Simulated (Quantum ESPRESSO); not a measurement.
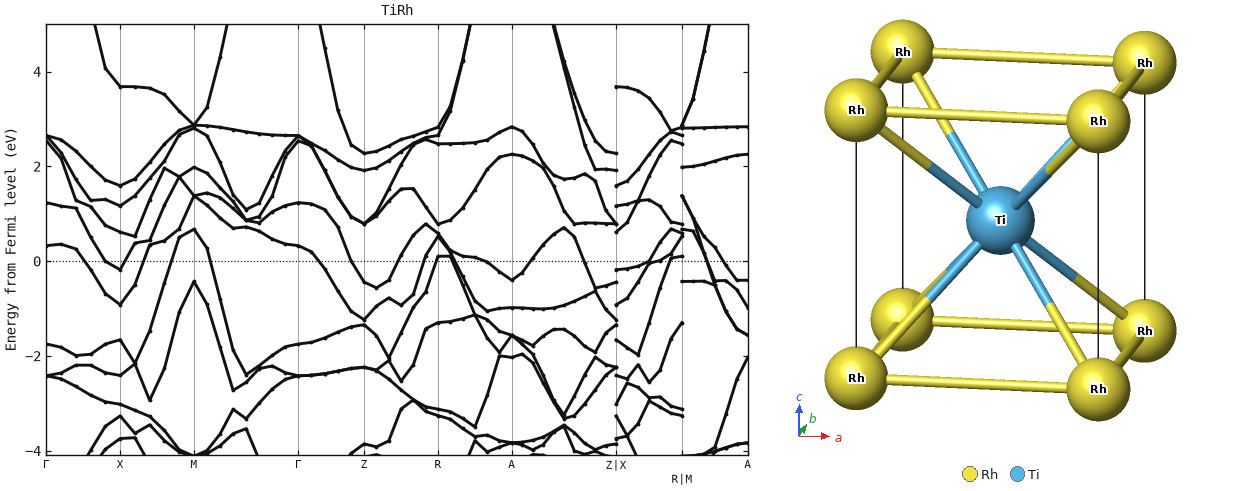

Band structure, beside the structure. Energies are counted from the Fermi level.

Calculation on TiRh, space group P4/mmm, 2 atoms in the cell; a = 2.988 Å, c = 3.350 Å (tetragonal axes).

Quantum ESPRESSO 7.5; PBEsol, GBRV 1.5 PBEsol, no spin polarisation, no spin-orbit coupling, 9×9×8 k mesh, 612 eV cutoff, Fermi-Dirac smearing of 0.05 eV.

Is there a gap at the Fermi level?

A metal: bands cross the Fermi level along this path.

Which levels at R lie nearest to the Fermi level?

At R the nearest levels lie 1.30 eV below and 0.10 eV above the Fermi level.

The cell is at −7 GPa in this functional. Bands are joined in order of energy, so crossings between the computed points show as kinks or gaps.

Run time: the PBEsol band structure behind this (2 atoms in its input) needed 25 s of wall time on 2 MPI ranks of Arm Neoverse V2. The host was shared, so the time is rough.
